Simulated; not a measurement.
**Run report: Ga$_{6}$P$_{6}$H (charge −1), nudged elastic band (part 1 of 2)**

- system: Ga$_{6}$P$_{6}$H (defect cell, 13 atoms in the cell, total charge −1)
- method: DFT PBE, scalar-relativistic, plane waves, PAW, no spin polarisation

The structure derives from a Materials Project entry. It belongs to a series of runs on one base structure; here: climbing-image band for the jump of H by 3.20 A.

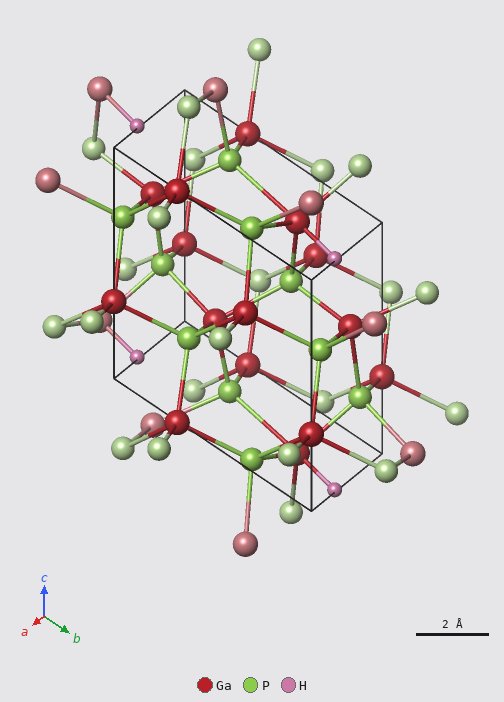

Figure 1. The input geometry (ball-and-stick view of the cell of the calculation, seen slightly off an axis; neighbours outside the cell are drawn fainter).

**Input**
```yaml
crystal:
  lattice:
    - [0.0, 0.0, 6.3938253833]
    - [-5.8216461941, -3.3611289973, 0.0]
    - [5.8216461941, -3.3611289973, 0.0]
  atoms:
    - { symbol: Ga, position: [0.4974396521, 0.3336704969, 0.315603117] }
    - { symbol: Ga, position: [0.4974307907, 1.0180772228, 0.6844040078] }
    - { symbol: Ga, position: [0.5345606795, 0.7615419996, -7.5272e-06] }
    - { symbol: Ga, position: [1.0139688164, 0.3245627671, 1.0000021291] }
    - { symbol: Ga, position: [1.0016774001, 0.9994932664, 0.3335426638] }
    - { symbol: Ga, position: [1.0016853087, 0.6659581515, 0.6664620274] }
    - { symbol: P, position: [0.8723225999, 0.3329961697, 0.3335867527] }
    - { symbol: P, position: [0.8723133626, 0.9994132415, 0.6664248524] }
    - { symbol: P, position: [0.8875874489, 0.6578379986, -2.1291e-06] }
    - { symbol: P, position: [0.3815137304, 0.3645696026, 1.0000079759] }
    - { symbol: P, position: [0.3710960788, 1.0209589726, 0.349299775] }
    - { symbol: P, position: [0.371103452, 0.6716647418, 0.6506979272] }
    - { symbol: H, position: [0.6469019547, -0.0090324244, -4.96687e-05] }
total_charge: -1
basis:
  ecutwfc: 420
  xc_grid: 2
kpoints:
  mp_grid: { grid: [2, 3, 3], shift: [0.5, 0.0, 0.0] }
hamiltonian:
  xc: pbe
scf:
  occupations: { method: gaussian, width: 0.02 }
output:
  forces: true
neb:
  images: 5
  f_tol: 0.05
  max_iterations: 70
  order_check: false
  final_atoms:
    - { symbol: Ga, position: [0.5139688164, 0.324560638, 0.3245627671] }
    - { symbol: Ga, position: [0.5016853087, 0.999496124, 0.6659581515] }
    - { symbol: Ga, position: [0.5016774001, 0.6659506026, -0.0005067336] }
    - { symbol: Ga, position: [0.9974307907, 0.333673215, 1.0180772228] }
    - { symbol: Ga, position: [0.9974396521, 1.0180673799, 0.3336704969] }
    - { symbol: Ga, position: [1.0345606795, 0.7615495268, 0.7615419996] }
    - { symbol: P, position: [0.8815137304, 0.3645616267, 0.3645696026] }
    - { symbol: P, position: [0.871103452, 1.0209668146, 0.6716647418] }
    - { symbol: P, position: [0.8710960788, 0.6716591976, 0.0209589726] }
    - { symbol: P, position: [0.3723133626, 0.332988389, 0.9994132415] }
    - { symbol: P, position: [0.3723225999, 0.999409417, 0.3329961697] }
    - { symbol: P, position: [0.3875874489, 0.6578401278, 0.6578379986] }
    - { symbol: H, position: [0.1469019547, -0.0089827558, -0.0090324244] }
```

Launch command:
```bash
dft run input.yaml --threads 4 --pin off --max-ram 8192MiB --backend cpu --events-out ev --progress --plain --runs-dir out
```

**What the program printed**
```
Warning: neb: disabling space-group detection — the band's intermediate images generally break the endpoint symmetry, so no spatial operation reduces the k-mesh or symmetrises the density, except that a semilocal band can use its path's symmetry ahead of convergence; time reversal is kept, so that k and −k are solved as one point where they differ and the mesh holds both, and exact exchange and, on two spinor components, a DFT+U term hold to it where the run has them: on two components no moment then forms, and a state that bears one, which a typed moment (crystal.atoms[].spin; refused beside efield: under a hybrid functional) reaches, can lie lower, under hf by electronvolts; crystal.symmetry.detect: false (a key that needs symmetry detection or time reversal refuses this as the deck is read) with time_reversal: false beside it drops time reversal too
Engine: dft, aarch64-unknown-linux-gnu
Pseudopotentials: kind: paw
Pseudopotential: Ga, paw, valence charge 13, recommended cutoff 420 eV (normal), Ga.paw
Pseudopotential: P, paw, valence charge 5, recommended cutoff 420 eV (normal), P.paw
Pseudopotential: H, paw, valence charge 1, recommended cutoff 420 eV (normal), H.paw
Functional definition: PBE
  parameter kappa = 0.804
  parameter beta = 0.06672455060314922
  exchange = pbe_x(kappa = kappa, mu = beta*pi^2/3)
  correlation = pbe_c(beta = beta)
parallel-image band execution: 4 concurrent image workers
NEB image 0
Crystal: 13 atoms, lattice volume = 250.220 Å³
Basis set: ecut = 420 eV, 4929 PW (Γ), exchange–correlation on 90×90×90 points (8 copies of the dense FFT grid, shifted against one another)
Bands: 68, of which v1, the nominal top of the filled ones, is band 55 counted from 1 (54 counted from 0)
Symmetry: 1 space group operations
k-points: 9 of 18 (time reversal used)
Non-local potential: Ga, projectors of the file, l = 0: 2, l = 1: 2, l = 2: 3, l = 3: 1
Non-local potential: P, projectors of the file, l = 0: 2, l = 1: 2, l = 2: 2
Non-local potential: H, projectors of the file, l = 0: 2, l = 1: 1
PAW form: soft (Blöchl's): semilocal exchange-correlation on the pseudo side does not see the compensation charge
PAW one-centre angular grid: Ga, 590 points (default); XC on 64 Gauss nodes
PAW one-centre angular grid: P, 110 points (default); XC on 64 Gauss nodes
PAW one-centre angular grid: H, 110 points (default); XC on 64 Gauss nodes
Initial density: superposition of atomic densities (neutral atoms scaled as one to the charged cell's electrons: chi_scale 0, normalization atom), corrected by the library's trained network
Initial wavefunctions: pseudopotential atomic-orbital guess
Functional: x = pbe(κ = 0.804, μ = 0.2195149727645171), c = pbe(β = 0.06672455060314922)
SCF iter   1: F=—  HF=-27244.914577 eV  |F-HF|=—  |Δ(HF+E_count)|=         —  Δρ=3.34e-2  dr2=2.02e0  ethr=1.77e-3  ⟨swp⟩=8.9  Hψ=2765  notcnv=0  defer=4
preconditioner: auto → Resta (q_TF=auto, 2.379 Å⁻¹)  ε∞=4.7  [insulator: Δε(μ)=1.507 eV  Ē_g=12.885 eV  σ=0.020 eV  W_gap=1.00  n_scr=70 (ndim 8)  ℏωp=24.6 eV  f_vac=0.023  D(μ)=0.00/eV (n_scr^D=0)  ε∞_Penn≈4.7]
SCF iter   2: F=—  HF=-27244.175522 eV  |F-HF|=—  |Δ(HF+E_count)|=   7.39e-1  Δρ=7.42e-3  dr2=1.58e-1  ethr=1.77e-3  ⟨swp⟩=2.0  Hψ=1258  notcnv=0  defer=65
SCF iter   3: F=—  HF=-27244.051856 eV  |F-HF|=—  |Δ(HF+E_count)|=   1.24e-1  Δρ=5.13e-3  dr2=7.21e-2  ethr=1.43e-4  ⟨swp⟩=3.0  Hψ=1146  notcnv=0  defer=65
SCF iter   4: F=—  HF=-27244.032598 eV  |F-HF|=—  |Δ(HF+E_count)|=   1.93e-2  Δρ=1.30e-3  dr2=3.70e-3  ethr=6.55e-5  ⟨swp⟩=2.9  Hψ=1114  notcnv=0  defer=65
SCF iter   5: F=—  HF=-27244.037040 eV  |F-HF|=—  |Δ(HF+E_count)|=   4.44e-3  Δρ=2.81e-4  dr2=2.30e-4  ethr=3.37e-6  ⟨swp⟩=2.0  Hψ=1094  notcnv=0  defer=65
SCF iter   6: F=—  HF=-27244.037092 eV  |F-HF|=—  |Δ(HF+E_count)|=   5.23e-5  Δρ=1.04e-4  dr2=4.10e-5  ethr=2.09e-7  ⟨swp⟩=2.0  Hψ=909  notcnv=0  defer=65
SCF iter   7: F=—  HF=-27244.037078 eV  |F-HF|=—  |Δ(HF+E_count)|=   1.45e-5  Δρ=6.44e-5  dr2=1.09e-5  ethr=3.73e-8  ⟨swp⟩=2.0  Hψ=1103  notcnv=0  defer=65
SCF iter   8: F=—  HF=-27244.037081 eV  |F-HF|=—  |Δ(HF+E_count)|=   3.11e-6  Δρ=2.26e-5  dr2=1.48e-6  ethr=9.92e-9  ⟨swp⟩=2.0  Hψ=1042  notcnv=0  defer=65
SCF iter   9: F=—  HF=-27244.037082 eV  |F-HF|=—  |Δ(HF+E_count)|=   9.15e-7  Δρ=6.62e-6  dr2=1.28e-7  ethr=1.35e-9  ⟨swp⟩=2.0  Hψ=1042  notcnv=0  defer=65
SCF iter  10: F=-27244.037082 eV  HF=-27244.037082 eV  |F-HF|=5.72e-9  |Δ(HF+E_count)|=   3.11e-7  Δρ=1.46e-6  dr2=1.11e-8  ethr=9.09e-11  ⟨swp⟩=5.0  Hψ=1945  notcnv=0
SCF 1 converged in 10 iterations: F = -27244.037082 eV  dr2 = 1.11e-8
  greatest PAW one-centre occupation: 0.995 electrons in one spin orbital (limit 2), on the Ga atom at site 2 (counted from 0), in its partial waves of l = 2
NSCF: frozen V_eff on 9 k-points
NEB image 6
SCF iter   1: F=—  HF=-27244.914820 eV  |F-HF|=—  |Δ(HF+E_count)|=         —  Δρ=3.34e-2  dr2=2.02e0  ethr=1.77e-3  ⟨swp⟩=8.8  Hψ=2775  notcnv=0  defer=2
SCF iter   2: F=—  HF=-27244.175596 eV  |F-HF|=—  |Δ(HF+E_count)|=   7.39e-1  Δρ=7.42e-3  dr2=1.58e-1  ethr=1.77e-3  ⟨swp⟩=2.1  Hψ=1259  notcnv=0  defer=65
SCF iter   3: F=—  HF=-27244.051887 eV  |F-HF|=—  |Δ(HF+E_count)|=   1.24e-1  Δρ=5.13e-3  dr2=7.21e-2  ethr=1.43e-4  ⟨swp⟩=3.0  Hψ=1146  notcnv=0  defer=65
SCF iter   4: F=—  HF=-27244.032588 eV  |F-HF|=—  |Δ(HF+E_count)|=   1.93e-2  Δρ=1.30e-3  dr2=3.71e-3  ethr=6.56e-5  ⟨swp⟩=2.9  Hψ=1114  notcnv=0  defer=65
SCF iter   5: F=—  HF=-27244.037025 eV  |F-HF|=—  |Δ(HF+E_count)|=   4.44e-3  Δρ=2.82e-4  dr2=2.31e-4  ethr=3.37e-6  ⟨swp⟩=2.0  Hψ=1094  notcnv=0  defer=65
SCF iter   6: F=—  HF=-27244.037080 eV  |F-HF|=—  |Δ(HF+E_count)|=   5.48e-5  Δρ=1.03e-4  dr2=4.06e-5  ethr=2.10e-7  ⟨swp⟩=2.0  Hψ=901  notcnv=0  defer=65
SCF iter   7: F=—  HF=-27244.037078 eV  |F-HF|=—  |Δ(HF+E_count)|=   2.12e-6  Δρ=6.43e-5  dr2=1.09e-5  ethr=3.69e-8  ⟨swp⟩=2.0  Hψ=1103  notcnv=0  defer=65
SCF iter   8: F=—  HF=-27244.037081 eV  |F-HF|=—  |Δ(HF+E_count)|=   2.84e-6  Δρ=2.27e-5  dr2=1.48e-6  ethr=9.88e-9  ⟨swp⟩=2.0  Hψ=1042  notcnv=0  defer=65
SCF iter   9: F=—  HF=-27244.037082 eV  |F-HF|=—  |Δ(HF+E_count)|=   8.27e-7  Δρ=6.70e-6  dr2=1.30e-7  ethr=1.35e-9  ⟨swp⟩=2.0  Hψ=1042  notcnv=0  defer=65
SCF iter  10: F=-27244.037082 eV  HF=-27244.037082 eV  |F-HF|=5.17e-9  |Δ(HF+E_count)|=   3.18e-7  Δρ=1.47e-6  dr2=1.10e-8  ethr=9.09e-11  ⟨swp⟩=5.0  Hψ=1939  notcnv=0
SCF 2 converged in 10 iterations: F = -27244.037082 eV  dr2 = 1.10e-8
[... from here on the iterations of each SCF are left out, up to the last one ...]
NSCF: frozen V_eff on 9 k-points
NEB end point (image 0): max|allowed force component| = 8.055e-3 eV/Å (the criterion of neb.relax_end_points is 1.000e-2)
NEB end point (image 6): max|allowed force component| = 9.375e-3 eV/Å (the criterion of neb.relax_end_points is 1.000e-2)
NEB image 1
preconditioner: auto → Resta (q_TF=auto, 2.379 Å⁻¹)  ε∞=4.7  [insulator: Δε(μ)=1.305 eV  Ē_g=12.882 eV  σ=0.020 eV  W_gap=1.00  n_scr=70 (ndim 8)  ℏωp=24.6 eV  f_vac=0.023  D(μ)=0.00/eV (n_scr^D=0)  ε∞_Penn≈4.7]
SCF 3 converged in 10 iterations: F = -27243.729842 eV  dr2 = 1.86e-8
NEB image 2
preconditioner: auto → Resta (q_TF=auto, 2.379 Å⁻¹)  ε∞=4.7  [insulator: Δε(μ)=0.638 eV  Ē_g=12.851 eV  σ=0.020 eV  W_gap=1.00  n_scr=70 (ndim 8)  ℏωp=24.6 eV  f_vac=0.022  D(μ)=0.00/eV (n_scr^D=0)  ε∞_Penn≈4.7]
SCF 4 converged in 10 iterations: F = -27243.000914 eV  dr2 = 3.19e-8
NEB image 3
preconditioner: auto → Resta (q_TF=auto, 2.379 Å⁻¹)  ε∞=4.7  [insulator: Δε(μ)=0.364 eV  Ē_g=12.817 eV  σ=0.020 eV  W_gap=1.00  n_scr=70 (ndim 8)  ℏωp=24.6 eV  f_vac=0.021  D(μ)=0.00/eV (n_scr^D=0)  ε∞_Penn≈4.7]
SCF 5 converged in 11 iterations: F = -27242.524283 eV  dr2 = 1.42e-8
NEB image 4
preconditioner: auto → Resta (q_TF=auto, 2.379 Å⁻¹)  ε∞=4.7  [insulator: Δε(μ)=0.898 eV  Ē_g=12.822 eV  σ=0.020 eV  W_gap=1.00  n_scr=70 (ndim 8)  ℏωp=24.6 eV  f_vac=0.022  D(μ)=0.00/eV (n_scr^D=0)  ε∞_Penn≈4.7]
SCF 6 converged in 10 iterations: F = -27242.924742 eV  dr2 = 4.07e-8
NEB image 5
preconditioner: auto → Resta (q_TF=auto, 2.379 Å⁻¹)  ε∞=4.7  [insulator: Δε(μ)=1.377 eV  Ē_g=12.856 eV  σ=0.020 eV  W_gap=1.00  n_scr=70 (ndim 8)  ℏωp=24.6 eV  f_vac=0.023  D(μ)=0.00/eV (n_scr^D=0)  ε∞_Penn≈4.7]
SCF 7 converged in 10 iterations: F = -27243.616666 eV  dr2 = 2.20e-8
NEB iter   1: max|band force component| = 1.182e0 eV/Å  barrier→ = 1.5128 eV  barrier← = 1.5128 eV  Δτ_max = 0.1672 Å  (71 SCF iters)
NEB image 1
Initial density: handed on by an earlier stage of this run
Initial wavefunctions: those handed on with the density
preconditioner: auto → Resta (q_TF=auto, 2.379 Å⁻¹)  ε∞=4.2  [insulator: Δε(μ)=1.087 eV  Ē_g=13.804 eV  σ=0.020 eV  W_gap=1.00  n_scr=70 (ndim 8)  ℏωp=24.6 eV  f_vac=0.019  D(μ)=0.00/eV (n_scr^D=0)  ε∞_Penn≈4.2]
SCF 8 converged in 7 iterations: F = -27243.838054 eV  dr2 = 8.23e-8
NEB image 2
preconditioner: auto → Resta (q_TF=auto, 2.379 Å⁻¹)  ε∞=4.2  [insulator: Δε(μ)=0.554 eV  Ē_g=13.767 eV  σ=0.020 eV  W_gap=1.00  n_scr=70 (ndim 8)  ℏωp=24.6 eV  f_vac=0.018  D(μ)=0.00/eV (n_scr^D=0)  ε∞_Penn≈4.2]
SCF 9 converged in 8 iterations: F = -27243.337060 eV  dr2 = 1.06e-8
NEB image 3
preconditioner: auto → Resta (q_TF=auto, 2.379 Å⁻¹)  ε∞=4.2  [insulator: Δε(μ)=0.367 eV  Ē_g=13.739 eV  σ=0.020 eV  W_gap=1.00  n_scr=70 (ndim 8)  ℏωp=24.6 eV  f_vac=0.015  D(μ)=0.00/eV (n_scr^D=0)  ε∞_Penn≈4.2]
SCF 10 converged in 8 iterations: F = -27242.945418 eV  dr2 = 1.90e-8
NEB image 4
preconditioner: auto → Resta (q_TF=auto, 2.379 Å⁻¹)  ε∞=4.2  [insulator: Δε(μ)=0.637 eV  Ē_g=13.767 eV  σ=0.020 eV  W_gap=1.00  n_scr=70 (ndim 8)  ℏωp=24.6 eV  f_vac=0.017  D(μ)=0.00/eV (n_scr^D=0)  ε∞_Penn≈4.2]
SCF 11 converged in 7 iterations: F = -27243.158003 eV  dr2 = 7.94e-8
NEB image 5
preconditioner: auto → Resta (q_TF=auto, 2.379 Å⁻¹)  ε∞=4.2  [insulator: Δε(μ)=1.177 eV  Ē_g=13.802 eV  σ=0.020 eV  W_gap=1.00  n_scr=70 (ndim 8)  ℏωp=24.6 eV  f_vac=0.018  D(μ)=0.00/eV (n_scr^D=0)  ε∞_Penn≈4.2]
SCF 12 converged in 7 iterations: F = -27243.651534 eV  dr2 = 4.82e-8
NEB iter   2: max|band force component| = 6.575e-1 eV/Å  barrier→ = 1.0917 eV  barrier← = 1.0917 eV  Δτ_max = 0.1955 Å  (37 SCF iters)
[... from here on the SCF iterations and repeated set-up lines of each step are left out, up to the last step ...]
NEB image 1
SCF 13 converged in 7 iterations: F = -27243.859622 eV  dr2 = 1.77e-8
NEB image 2
SCF 14 converged in 7 iterations: F = -27243.393677 eV  dr2 = 7.48e-8
NEB image 3
SCF 15 converged in 8 iterations: F = -27243.005723 eV  dr2 = 1.30e-8
NEB image 4
SCF 16 converged in 7 iterations: F = -27243.250280 eV  dr2 = 7.96e-8
NEB image 5
SCF 17 converged in 7 iterations: F = -27243.641552 eV  dr2 = 4.38e-8
NEB iter   3: max|band force component| = 3.918e-1 eV/Å  barrier→ = 1.0314 eV  barrier← = 1.0314 eV  CI = image 3  Δτ_max = 0.1050 Å  (36 SCF iters)
NEB image 1
SCF 18 converged in 7 iterations: F = -27243.871677 eV  dr2 = 7.06e-9
NEB image 2
SCF 19 converged in 7 iterations: F = -27243.376374 eV  dr2 = 1.11e-8
NEB image 3
SCF 20 converged in 7 iterations: F = -27243.020925 eV  dr2 = 3.12e-8
NEB image 4
SCF 21 converged in 7 iterations: F = -27243.314923 eV  dr2 = 1.18e-8
NEB image 5
SCF 22 converged in 7 iterations: F = -27243.707136 eV  dr2 = 3.19e-8
NEB iter   4: max|band force component| = 1.857e-1 eV/Å  barrier→ = 1.0162 eV  barrier← = 1.0162 eV  CI = image 3  Δτ_max = 0.0651 Å  (35 SCF iters)
NEB image 1
SCF 23 converged in 6 iterations: F = -27243.889358 eV  dr2 = 6.96e-8
NEB image 2
SCF 24 converged in 6 iterations: F = -27243.388891 eV  dr2 = 4.91e-8
NEB image 3
SCF 25 converged in 6 iterations: F = -27243.022642 eV  dr2 = 1.39e-8
NEB image 4
SCF 26 converged in 6 iterations: F = -27243.337833 eV  dr2 = 1.35e-8
NEB image 5
SCF 27 converged in 6 iterations: F = -27243.735672 eV  dr2 = 9.67e-8
NEB iter   5: max|band force component| = 9.276e-2 eV/Å  barrier→ = 1.0144 eV  barrier← = 1.0144 eV  CI = image 3  Δτ_max = 0.0665 Å  (30 SCF iters)
NEB image 1
SCF 28 converged in 6 iterations: F = -27243.896328 eV  dr2 = 3.47e-8
NEB image 2
SCF 29 converged in 5 iterations: F = -27243.390722 eV  dr2 = 4.60e-8
NEB image 3
SCF 30 converged in 5 iterations: F = -27243.022900 eV  dr2 = 2.38e-8
NEB image 4
SCF 31 converged in 6 iterations: F = -27243.361682 eV  dr2 = 1.48e-8
NEB image 5
SCF 32 converged in 6 iterations: F = -27243.766422 eV  dr2 = 9.08e-8
NEB iter   6: max|band force component| = 5.809e-2 eV/Å  barrier→ = 1.0142 eV  barrier← = 1.0142 eV  CI = image 3  Δτ_max = 0.0352 Å  (28 SCF iters)
NEB image 1
preconditioner: auto → Resta (q_TF=auto, 2.379 Å⁻¹)  ε∞=4.2  [insulator: Δε(μ)=1.087 eV  Ē_g=13.803 eV  σ=0.020 eV  W_gap=1.00  n_scr=70 (ndim 8)  ℏωp=24.6 eV  f_vac=0.019  D(μ)=0.00/eV (n_scr^D=0)  ε∞_Penn≈4.2]
SCF 33 converged in 6 iterations: F = -27243.906297 eV  dr2 = 2.39e-8
NEB image 2
preconditioner: auto → Resta (q_TF=auto, 2.379 Å⁻¹)  ε∞=4.2  [insulator: Δε(μ)=0.622 eV  Ē_g=13.763 eV  σ=0.020 eV  W_gap=1.00  n_scr=70 (ndim 8)  ℏωp=24.6 eV  f_vac=0.018  D(μ)=0.00/eV (n_scr^D=0)  ε∞_Penn≈4.2]
SCF 34 converged in 5 iterations: F = -27243.398808 eV  dr2 = 1.29e-8
NEB image 3
preconditioner: auto → Resta (q_TF=auto, 2.379 Å⁻¹)  ε∞=4.2  [insulator: Δε(μ)=0.556 eV  Ē_g=13.745 eV  σ=0.020 eV  W_gap=1.00  n_scr=70 (ndim 8)  ℏωp=24.6 eV  f_vac=0.016  D(μ)=0.00/eV (n_scr^D=0)  ε∞_Penn≈4.2]
SCF 35 converged in 4 iterations: F = -27243.022948 eV  dr2 = 4.74e-8
NEB image 4
preconditioner: auto → Resta (q_TF=auto, 2.379 Å⁻¹)  ε∞=4.2  [insulator: Δε(μ)=0.746 eV  Ē_g=13.783 eV  σ=0.020 eV  W_gap=1.00  n_scr=70 (ndim 8)  ℏωp=24.6 eV  f_vac=0.018  D(μ)=0.00/eV (n_scr^D=0)  ε∞_Penn≈4.2]
SCF 36 converged in 5 iterations: F = -27243.374926 eV  dr2 = 4.13e-8
NEB image 5
iter 1 solved again at ethr=3.18e-6 eV; its pass at ethr=3.10e-3 eV (dr2=3.50e-3 eV) is discarded
SCF iter   1: F=—  HF=-27243.787250 eV  |F-HF|=—  |Δ(HF+E_count)|=         —  Δρ=1.32e-3  dr2=3.67e-3  ethr=3.18e-6  ⟨swp⟩=4.6  Hψ=2387  notcnv=0
preconditioner: auto → Resta (q_TF=auto, 2.379 Å⁻¹)  ε∞=4.2  [insulator: Δε(μ)=1.098 eV  Ē_g=13.806 eV  σ=0.020 eV  W_gap=1.00  n_scr=70 (ndim 8)  ℏωp=24.6 eV  f_vac=0.018  D(μ)=0.00/eV (n_scr^D=0)  ε∞_Penn≈4.2]
SCF iter   2: F=—  HF=-27243.786738 eV  |F-HF|=—  |Δ(HF+E_count)|=   5.13e-4  Δρ=7.49e-4  dr2=1.15e-3  ethr=3.18e-6  ⟨swp⟩=2.0  Hψ=621  notcnv=0
SCF iter   3: F=—  HF=-27243.786533 eV  |F-HF|=—  |Δ(HF+E_count)|=   2.04e-4  Δρ=7.35e-5  dr2=1.14e-5  ethr=1.05e-6  ⟨swp⟩=2.0  Hψ=746  notcnv=0
SCF iter   4: F=—  HF=-27243.786504 eV  |F-HF|=—  |Δ(HF+E_count)|=   2.94e-5  Δρ=3.71e-5  dr2=2.92e-6  ethr=1.04e-8  ⟨swp⟩=2.1  Hψ=1108  notcnv=0
SCF iter   5: F=—  HF=-27243.786503 eV  |F-HF|=—  |Δ(HF+E_count)|=   1.25e-6  Δρ=1.24e-5  dr2=3.96e-7  ethr=2.65e-9  ⟨swp⟩=2.0  Hψ=1107  notcnv=0
SCF iter   6: F=-27243.786503 eV  HF=-27243.786503 eV  |F-HF|=3.36e-8  |Δ(HF+E_count)|=   1.60e-7  Δρ=3.64e-6  dr2=4.15e-8  ethr=9.09e-11  ⟨swp⟩=5.0  Hψ=2262  notcnv=0
SCF 37 converged in 6 iterations: F = -27243.786503 eV  dr2 = 4.15e-8
NEB image 1
NSCF: frozen V_eff on 9 k-points
NEB image 2
NSCF: frozen V_eff on 9 k-points
NEB image 4
NSCF: frozen V_eff on 9 k-points
NEB image 5
NSCF: frozen V_eff on 9 k-points
NEB image 3
NSCF: frozen V_eff on 9 k-points
the band table was solved once a step of the walk had ended and its energy, with any forces and stress, was formed, with the checks that follow a solve (2849 applications of the Hamiltonian). They found nothing against the state; the energy, forces and stress were not computed again (output.eigenvalues in the input reference)
NEB iter   7: max|band force component| = 2.410e-2 eV/Å  barrier→ = 1.0141 eV  barrier← = 1.0141 eV  CI = image 3  Δτ_max = 0.0000 Å  (26 SCF iters)
```

Run time: a run of the PBE path search behind this (13 atoms in its input) took 3 min (wall time) on 4 threads of Arm Neoverse V2, with a peak memory of 1.3 GiB. The host was shared, and the program was a development build.
